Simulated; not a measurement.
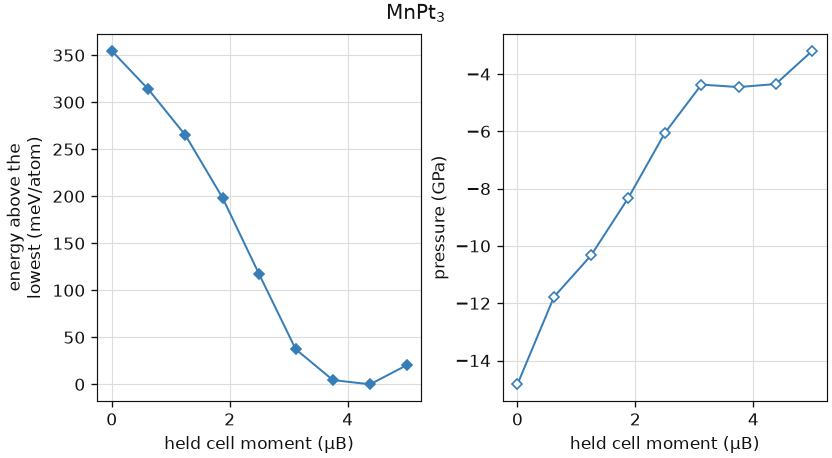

Energy above the lowest and pressure against held cell moment for MnPt₃, space group Pm-3m (No. 221).

The energy above the lowest is 355 meV/atom at held cell moment 0.00 μB and 20 meV/atom at 5.00 μB; the lowest computed point is at held cell moment 4.38 μB (0 meV/atom), in a single well. The pressure goes from −14.8 GPa at held cell moment 0.00 μB to −3.2 GPa at 5.00 μB, not monotonically.

Calculation: fixed-spin-moment curve at fixed atoms: the total collinear moment of the cell is held, energies count from the lowest point of the curve, pressure is positive in compression; plane-wave DFT of a periodic cell. Level: PBEsol, collinear spin.

```json
{"setting": "cell charge", "value": "0 e"}
{"setting": "exact exchange fraction", "value": "0"}
{"setting": "potentials", "value": "PAW default"}
{"setting": "wave cutoff", "value": "420 eV"}
{"setting": "k mesh", "value": "12x12x12"}
{"setting": "occupation rule", "value": "Gaussian"}
{"setting": "occupation width", "value": "0.1 eV"}
```

Cell as given: a = 3.897 Å, b = 3.897 Å, c = 3.897 Å, α = 90.00°, β = 90.00°, γ = 90.00°; 4 atoms.

Limits of the calculation: one run started without moments.

One of the inputs:
```
crystal:
  lattice:
    - [3.897, 0.0, 0.0]
    - [0.0, 3.897, 0.0]
    - [0.0, 0.0, 3.897]
  atoms:
    - { symbol: Mn, position: [0.0, 0.0, 0.0] }
    - { symbol: Pt, position: [0.0, 0.5, 0.5] }
    - { symbol: Pt, position: [0.5, 0.0, 0.5] }
    - { symbol: Pt, position: [0.5, 0.5, 0.0] }
basis:
  ecutwfc: 420
kpoints:
  mp_grid: { grid: [12, 12, 12] }
hamiltonian:
  xc: pbesol
scf:
  occupations: { method: gaussian, width: 0.1 }
  lower_state_search: "off"
output:
  forces: true
  stress: true
  eigenvalues: true
magnetization:
  spin_polarized: true
  initial_magnetization: 2.5
  spin_locking: { lock_magnetization: hard }
```

Command:
```bash
dft run input.yaml --threads 1 --pin off --max-ram 2560MiB --backend cpu --events-out ev --progress --plain --runs-dir out
```

Time and hardware: 9 timed runs behind this (PBEsol single point; inputs of 4 atoms) took 12 to 29 s of wall time each (median 21 s), on one thread of Intel Xeon 6975P-C (Granite Rapids). The hosts were shared, so the times are rough. The program was a development build.
